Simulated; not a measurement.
# MgTe: what the fields show

Input file:

```
crystal:
  lattice:
    - [0.0, 3.011510169, 3.011510169]
    - [3.011510169, 0.0, 3.011510169]
    - [3.011510169, 3.011510169, 0.0]
  atoms:
    - { symbol: Te, position: [0.5, 0.5, 0.5] }
    - { symbol: Mg, position: [0.0, 0.0, 0.0] }
hamiltonian:
  xc: pbe0
  pseudopotentials: { kind: paw }
kpoints:
  mp_grid: { grid: [4, 4, 4] }
scf:
  occupations: { method: fermi_dirac, width: 0.05 }
output:
  forces: true
  stress: true
  eigenvalues: true
  write_density: true
  write_potential: true
  elf: true
  volumetric_format: npy
```

Command:

```sh
dft run input.yaml --threads 2 --pin off --max-ram 5632MiB --backend cpu --events-out ev --progress --plain --runs-dir out
```

Below, planes, directions and counts refer to the conventional cell (a = 6.02 Å, b = 6.02 Å, c = 6.02 Å, α = 90.00°, β = 90.00°, γ = 90.00°).

Space group Fm-3m; a cell that goes back to a database of computed crystals (as listed there, or changed since), not necessarily the ambient phase.

These are results of Kohn-Sham DFT of a periodic cell, PBE0, built-in PAW, not measurements.

Core electrons are frozen (PAW), and the valence fields are smoothed inside the atomic spheres.

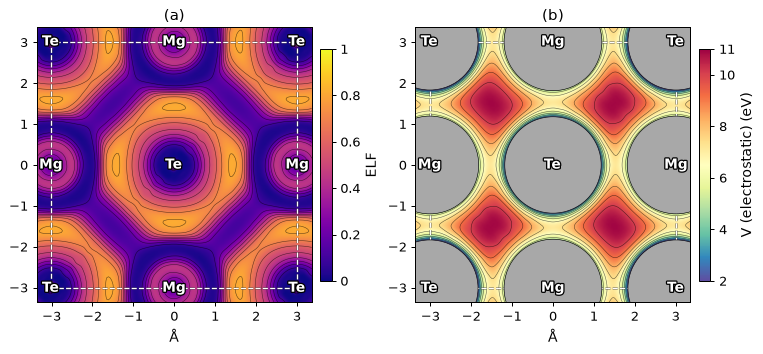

Figure 1. (a) electron localisation function; (b) electrostatic potential energy of an electron on the (100) plane of the conventional cell. Grey discs cover the atomic cores in the potential map.

Interpret the plot.

Answer. Atoms in the plane: Te and Mg. Mg–Te (3.01 Å): the ELF peaks at about 0.80 in the valence shell of Te, 1.4 Å from its nucleus, and is about 0.80 at the midpoint. Outside the cores the potential energy rises away from the atoms and is highest about 2.1 Å from the nearest atoms; its zero is arbitrary.

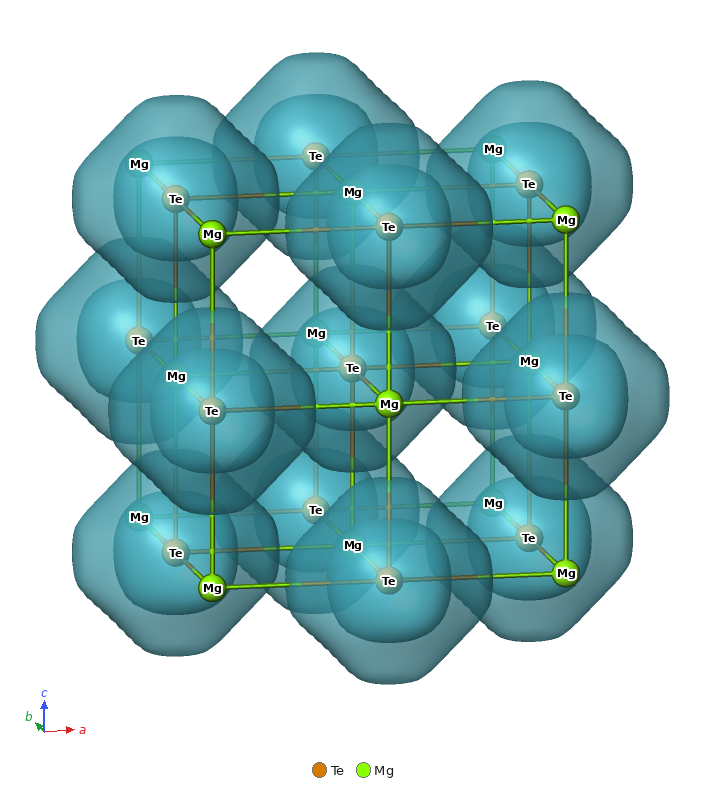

Figure 2. Isosurface of the ELF at 0.6 (cyan), seen slightly off an axis. Only the valence region is drawn (cores and ρ < 0.01 e/Å³ removed). Sticks mark near contacts.

Describe the localisation domains.

Answer. At this value the surface marks out four regions wrapped around Te (the valence shell of each), counted in one cell of 8 atoms. Regions shared between cells count once.

Metal or insulator at this level of theory?

Answer. It is gapped, with a Kohn–Sham gap of 1.7 eV at the computed k-points, an upper bound to the gap of this method.

Timing: the PBE0 single point behind this (2 atoms in its input) took 8.5 s (wall time) on 2 threads of Arm Neoverse V1, with a peak memory of 0.68 GiB. The host was shared, and the program was a development build.
